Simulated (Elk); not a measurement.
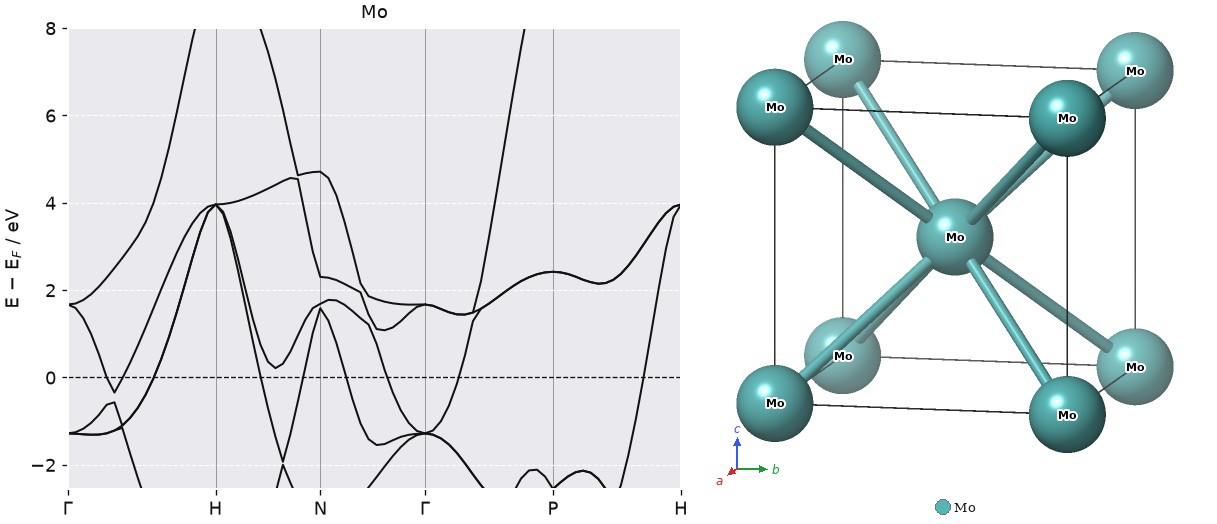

Band structure, beside the structure. Energies are counted from the Fermi level.

System: bcc Mo, space group Im-3m, 1 atom in the primitive cell.

```cif
data_structure
_symmetry_space_group_name_H-M 'P 1'
_symmetry_Int_Tables_number 1
_cell_length_a 2.7432
_cell_length_b 2.7432
_cell_length_c 2.7432
_cell_angle_alpha 109.471
_cell_angle_beta 109.471
_cell_angle_gamma 109.471
_cell_volume 15.89
loop_
_atom_site_label
_atom_site_type_symbol
_atom_site_fract_x
_atom_site_fract_y
_atom_site_fract_z
_atom_site_occupancy
Mo1 Mo 0.00000 0.00000 0.00000 1
```

Level of theory: PBEsol, all-electron APW+lo, no spin polarisation, no spin-orbit coupling, 12×12×12 k mesh, Fermi-Dirac smearing of 0.05 eV; code Elk 11.2.3 (patched build).

### Metal, semiconductor or insulator?

A metal: 3 bands cross the Fermi level along this path.

### On which lines of the path do bands cross the Fermi level?

Bands cross the Fermi level on every line of the path.

The PBEsol band structure behind this took 7.8 s of wall time on 2 threads of Arm Neoverse V2. The command was `OMP_NUM_THREADS=2 elk`. The host was shared, so the time is rough.
